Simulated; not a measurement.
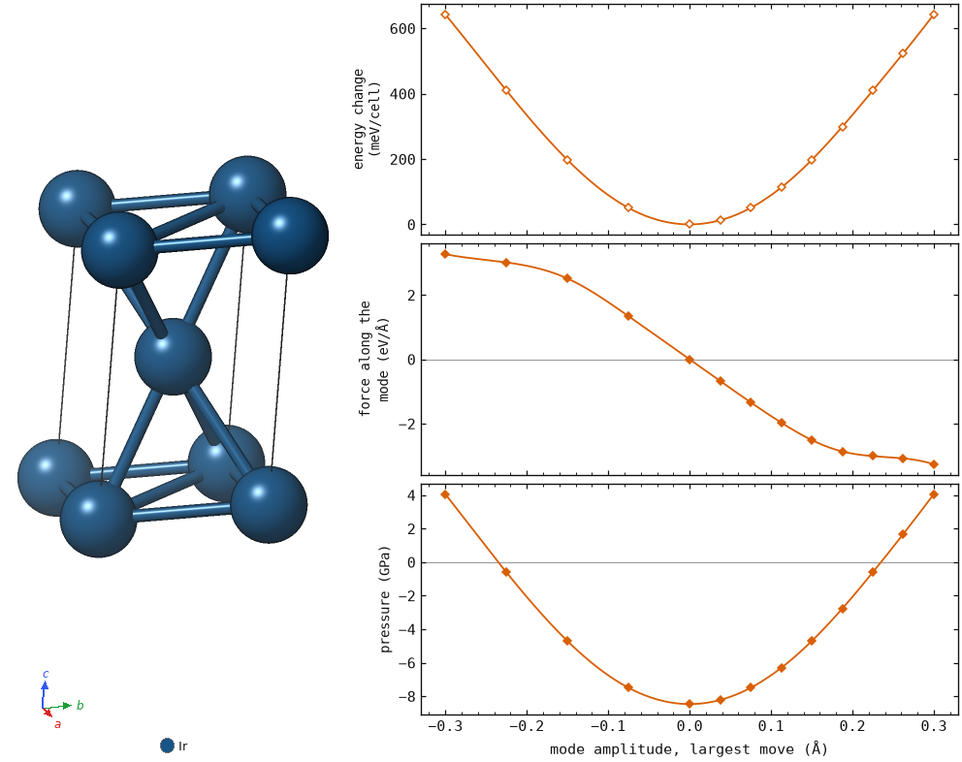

The figure shows the energy change, force along the mode and pressure against mode amplitude for Ir, space group Fm-3m (No. 225). The cell is drawn beside the plot.

Starting cell:
```xyz
2
Lattice="0.0000 -1.9197 -1.9197 -1.9197 0.0000 -1.9197 1.9197 1.9197 -3.8394" Properties=species:S:1:pos:R:3 pbc="T T T"
Ir    0.0000    0.0000   -3.8394
Ir    0.0000    0.0000    0.0000
```

Displacement pattern for amplitude 1 (x, y, z for each atom, in the order of the cell):
```
atom      x      y      z
 Ir1  -0.41  -0.41  -0.82
 Ir2   0.41   0.41   0.82
```

Method: a normal mode of the cell frozen into a crystal at growing amplitude, by plane-wave density functional theory with PAW datasets, free energies less that of the undisturbed cell, pressure positive in compression; scalar-relativistic. Level: LDA, no spin polarisation.

- wave cutoff: 420 eV
- k mesh: 24×24×20
- occupations: Gaussian
- smearing width: 0.15 eV
- k shift: (0, 0, 0) (mesh steps)
- start: as given

The points at mode amplitude −0.225, −0.075, 0.15 and 0.3 follow from computed ones by symmetry.

> Does the undistorted structure sit at the bottom of the curve?

Yes: the energy rises on both sides of the starting structure, which is therefore a minimum along this path.

> Read off the course of the force along the mode.

It falls from 3.27 eV/Å at mode amplitude −0.3000 Å to −3.27 eV/Å at 0.3000 Å, and changes sign near 0.000 Å.

Caveats: reference crystal is not relaxed.

The computed values:

```tsv
mode amplitude, largest move (Å)	energy change (meV/cell)	force along the mode (eV/Å)	pressure (GPa)
-0.3000	642.3	3.27	4.1
-0.2250	409.5	3.01	-0.6
-0.1500	197.2	2.51	-4.7
-0.0750	50.5	1.34	-7.5
0.0000	0.0	0.00	-8.5
0.0375	12.7	-0.68	-8.2
0.0750	50.5	-1.34	-7.5
0.1125	112.7	-1.97	-6.3
0.1500	197.2	-2.51	-4.7
0.1875	298.7	-2.87	-2.8
0.2250	409.5	-3.01	-0.6
0.2625	523.7	-3.08	1.7
0.3000	642.3	-3.27	4.1
```

Time and hardware: 9 of the runs behind this (LDA single point; inputs of 2 atoms) needed 11 to 17 s of wall time each (median 13 s), on 2 threads of AMD EPYC 9R45 (Zen 5). Launch command: `dft run input.yaml --threads 2 --pin off --max-ram 5120MiB --backend cpu --events-out ev --progress --plain --runs-dir out`. The hosts were shared with other jobs. The program was a development build.
